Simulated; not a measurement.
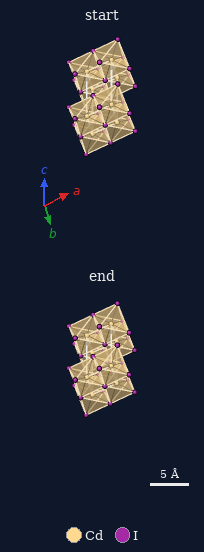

The structure of crystalline CdI$_{2}$ (set up in P-3m1) before (top) and after (bottom) a relaxation, at one scale.

The picture is a polyhedral view of the cell of the calculation, seen from a free direction.

Case: relaxed at 2 GPa.

Method: DFT r2SCAN, scalar-relativistic, plane waves, PAW. Settings: plane-wave cutoff 500 eV; k-point mesh 6 × 6 × 4; occupations gaussian; smearing width 0.02 eV; target pressure 2 GPa; no spin polarisation; cell and atoms relaxed; force threshold 0.008 eV/Å; at most 50 steps.

Describe what moved and what it gained.

The largest moves relative to the cell, 0.13 Å, are those of I atoms. Cd stays in place. The volume changes by −9.0 %, with a = b 4.258 → 4.203 Å (−1.3 %), c 7.173 → 6.704 Å (−6.5 %). Among the contacts that change: Cd–I 2.992 → 2.975 Å. The space group stays P-3m1 (No. 164). Over 5 accepted moves (6 points after the start) the energy rises by 18.7 meV per atom. With the target pressure of 2 GPa, the enthalpy E + pV changes by −23.4 meV per atom. Largest force component: 0.11 eV/Å at the start, 0.0027 eV/Å at the end. The pressure goes from 0.66 to 1.98 GPa. The SCF was repeated once at an unchanged geometry on a basis and grid sized afresh for the cell, which shifted the energy by 0.6 meV per atom at most. The run took about 2.8 core-minutes on a shared host.
